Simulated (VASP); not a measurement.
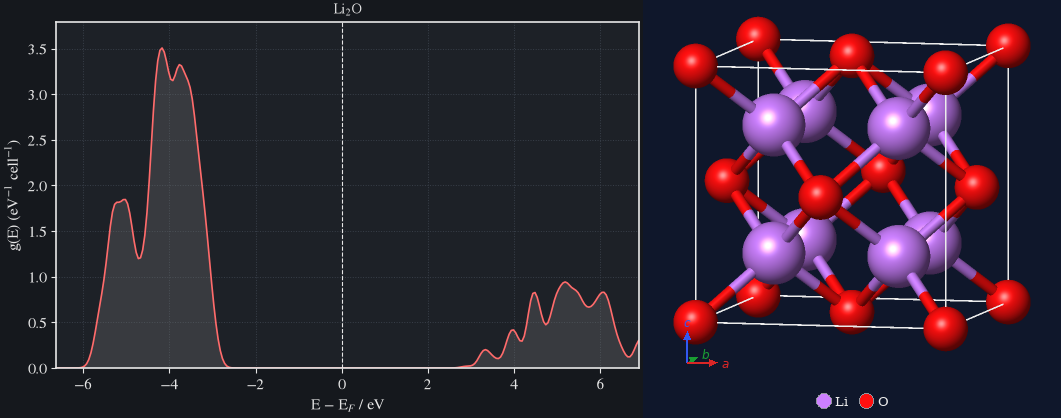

Density of states, beside the structure. Energies are counted from the Fermi level, put mid-gap where there is a gap. The curve is built from the levels of the k mesh with Gaussians 0.3 eV wide, which also blur the band edges.

Structure: Li2O, space group Fm-3m (No. 225), 3 atoms in the cell, hydrostatic strain −1.2%.

VASP; DFT, r2SCAN, plane waves, PAW, 10×10×10 k mesh.

Question: Is there a gap at the Fermi level, and how wide?

Answer: There is a gap; over the k points computed it is 5.79 eV (indirect; the smallest direct gap is 6.67 eV).

Question: How wide is the upper valence band?

Answer: The upper group of valence states starts about 2.9 eV under the valence-band top (which lies at −2.9 eV on this axis), with a gap beneath it; it holds about 6 electrons a cell.

The r2SCAN single point behind this (3 atoms in its input) took 36 s (wall time) on one MPI rank of Intel Xeon Platinum 8488C. Launch command: `mpirun -np 1 vasp_std`. The host was shared, so the time is rough.
